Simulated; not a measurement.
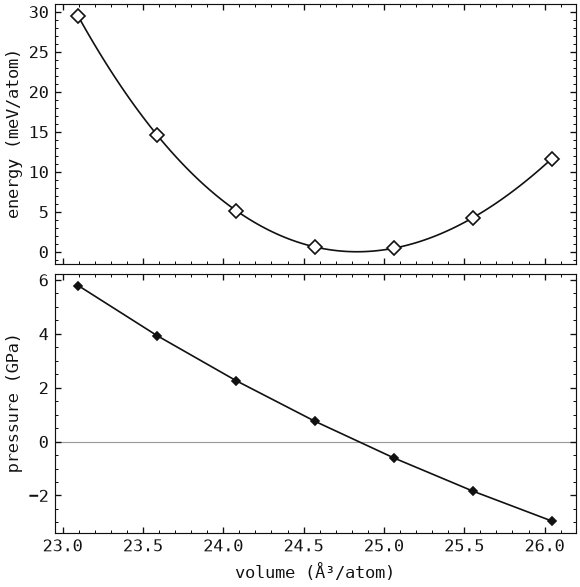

The picture above shows the energy and pressure against volume for SiS₂, space group Ibam (No. 72).

Cell as given: a = 6.182 Å, b = 6.182 Å, c = 6.182 Å, α = 126.51°, β = 78.94°, γ = 126.64°; 6 atoms.

Method: all-electron LAPW DFT, no spin polarisation; energies at scaled volumes of the given cell, shape and fractions fixed, counted from the fit's minimum, third-order Birch-Murnaghan fit. Level: PBEsol.

k mesh 7×7×7; occupations Fermi–Dirac; smearing width 0.05 eV; potentials all electron LAPW, scalar relativistic; program settings basis error eV/atom 0.001.

The numbers behind the figure:

```
volume (Å³/atom)  energy (meV/atom)  pressure (GPa)
           23.10              29.43            5.79
           23.59              14.59            3.93
           24.08               5.15            2.26
           24.57               0.60            0.75
           25.06               0.45           -0.61
           25.55               4.26           -1.84
           26.05              11.64           -2.95
```

Caveats: the atomic fractions, and in a volume scan the shape, are frozen while scaling, which makes layered, chain and framework solids too stiff.

Timing: the PBEsol equation of state behind this (6 atoms in its input) took 2.7 min of wall time on 4 threads of Intel Xeon Platinum 8259CL (Skylake/Cascade Lake). The host was shared with other jobs. The program was a development build.
